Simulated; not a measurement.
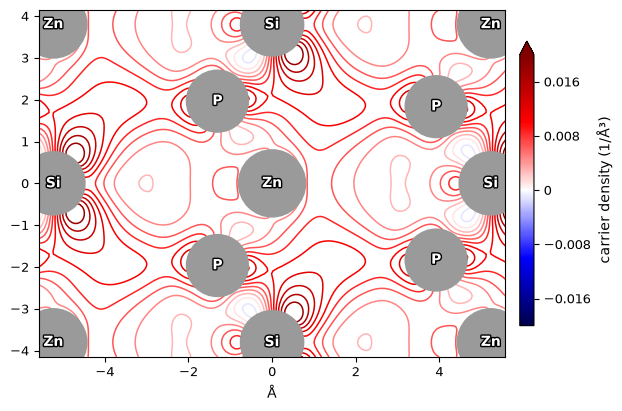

Figure. ZnSiP2. Where the extra electron sits when 0.1 electron is added to the 8-atom cell of the calculation (uniform compensating background, atoms fixed); the change of density for each carrier, counted positive where the carrier is: a map on the (11̄0) plane of the conventional cell, with grey discs over the atomic cores. Cores are masked to 0.8 Å (Zn), 0.8 Å (Si) and 0.8 Å (P).

Space group I-42d; the calculation finds a residual pressure of about −3 GPa at this fixed cell. The cell comes from a database of computed structures, not from a measurement.

All numbers below come from DFT LDA, scalar-relativistic, plane waves, PAW.

The plotted fields are those of the smooth pseudo-waves, so they aren't physical inside the PAW spheres.

**Describe the change of density.**

The added electron is spread through the whole cell, and no element is preferred much beyond its share of the volume, though the map shows lobes and thin regions outside the cores.
- Over the whole cell, outside the cores, it is densest 0.9 Å from a silicon nucleus.
- The counter-flow of charge adds up to under 0.1 e for each carrier.
- These are shares of the net change, screening included; the states that take the carrier can be more concentrated.

Run times: 54 s (electron) and 57 s (base cell), on 2 threads of Arm Neoverse V2, on a shared host.
